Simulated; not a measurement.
**Geometry relaxation, with input and output: MgW17Se36 (part 5 of 5)**

MgW17Se36 (defect cell, 54 atoms in the cell); DFT PBE, scalar-relativistic, plane waves, PAW, spin-polarised; cutoff 420 eV, 3×3×1 k-mesh, Gaussian smearing of 0.05 eV, collinear spins. The structure derives from a Materials Project entry.

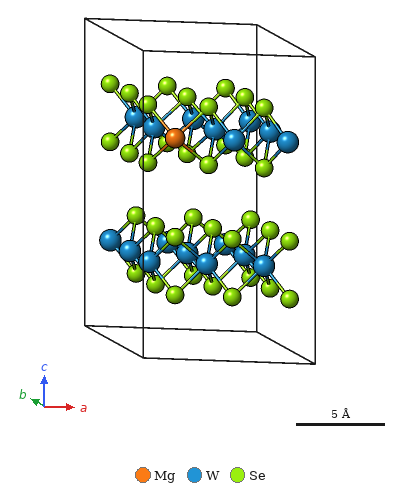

**Figure 1.** The geometry at step 7 of the log (ball-and-stick view of the cell of the calculation, with the vacuum cut short, seen slightly off an axis).

Trajectory as extended XYZ, continued:
```
54
Lattice="9.9536 0.0000 0.0000 -4.9768 8.6200 0.0000 0.0000 0.0000 24.0685" Properties=species:S:1:pos:R:3:forces:R:3 step=7 energy=-375380.38978
Mg    1.6610    0.9600    3.7168   -0.0024  -0.0206  -0.0021
W    -0.0921    3.9027    3.7140   -0.0231  -0.0184  -0.0061
W    -1.6443    6.5849    3.7113   -0.0049  -0.0133   0.0056
W     5.0872    1.0041    3.7128    0.0039   0.0137  -0.0024
W     3.4138    3.9034    3.7127    0.0144  -0.0159   0.0018
W     1.6601    6.7035    3.7121   -0.0004   0.0023   0.0011
W     8.1868    1.0025    3.7129    0.0009   0.0254   0.0030
W     6.6371    3.8298    3.7129   -0.0019   0.0034   0.0015
W     4.9632    6.5844    3.7123    0.0114  -0.0061  -0.0029
W     0.0007    1.9154   20.3571    0.0000   0.0001  -0.0005
W    -1.6579    4.7893   20.3563   -0.0007  -0.0005  -0.0008
W    -3.3174    7.6625   20.3571    0.0000   0.0000  -0.0007
W     3.3181    1.9155   20.3570   -0.0002  -0.0001  -0.0005
W     1.6594    4.7888   20.3558   -0.0002  -0.0011  -0.0010
W     0.0003    7.6624   20.3558   -0.0012   0.0004  -0.0009
W     6.6361    1.9149   20.3562    0.0003   0.0011  -0.0008
W     4.9766    4.7892   20.3563    0.0010  -0.0003  -0.0008
W     3.3184    7.6623   20.3558    0.0012   0.0006  -0.0009
Se   -0.0989    1.9727    5.3996   -0.0003   0.0011  -0.0017
Se   -1.6845    4.7732    5.4567    0.0046   0.0006  -0.0006
Se   -3.3169    7.5452    5.3968   -0.0011   0.0067   0.0018
Se    3.4197    1.9727    5.3985   -0.0013   0.0066   0.0019
Se    1.6603    4.7588    5.3676    0.0036   0.0008   0.0031
Se   -0.0262    7.6768    5.3658    0.0010  -0.0025   0.0001
Se    6.6372    1.9451    5.4568    0.0011  -0.0047  -0.0001
Se    5.0046    4.7724    5.4574   -0.0024   0.0026  -0.0032
Se    3.3454    7.6765    5.3667    0.0003  -0.0044   0.0014
Se    1.6594    0.9578   22.0373   -0.0002  -0.0001  -0.0015
Se    0.0008    3.8312   22.0359   -0.0007  -0.0003  -0.0015
Se   -1.6582    6.7048   22.0359   -0.0006  -0.0004  -0.0016
Se    4.9771    0.9575   22.0359    0.0001   0.0006  -0.0013
Se    3.3179    3.8312   22.0359    0.0006  -0.0002  -0.0014
Se    1.6593    6.7045   22.0348    0.0002   0.0000  -0.0007
Se    8.2952    0.9575   22.0359    0.0001   0.0006  -0.0014
Se    6.6361    3.8311   22.0348    0.0001   0.0001  -0.0022
Se    4.9770    6.7047   22.0359    0.0005  -0.0003  -0.0014
Se   -0.0954    1.9699    2.0300   -0.0022   0.0073  -0.0016
Se   -1.6832    4.7709    1.9683    0.0030   0.0037   0.0031
Se   -3.3164    7.5462    2.0271   -0.0052   0.0127   0.0071
Se    3.4172    1.9711    2.0287   -0.0009   0.0058  -0.0005
Se    1.6600    4.7579    2.0580    0.0016   0.0009  -0.0007
Se   -0.0258    7.6771    2.0581    0.0016  -0.0004   0.0011
Se    6.6373    1.9450    1.9686    0.0013  -0.0048   0.0020
Se    5.0047    4.7720    1.9674   -0.0031   0.0020   0.0056
Se    3.3456    7.6768    2.0581    0.0004  -0.0044  -0.0001
Se    1.6594    0.9578   18.6777   -0.0002  -0.0002   0.0004
Se    0.0005    3.8308   18.6771   -0.0006  -0.0002   0.0002
Se   -1.6588    6.7047   18.6771   -0.0004  -0.0003   0.0003
Se    4.9768    0.9580   18.6771    0.0002   0.0004   0.0003
Se    3.3182    3.8307   18.6771    0.0005  -0.0001   0.0002
Se    1.6594    6.7045   18.6767    0.0001   0.0001   0.0005
Se    8.2954    0.9579   18.6771    0.0000   0.0004   0.0001
Se    6.6361    3.8311   18.6777    0.0001   0.0000  -0.0005
Se    4.9775    6.7047   18.6771    0.0004  -0.0002   0.0001
```
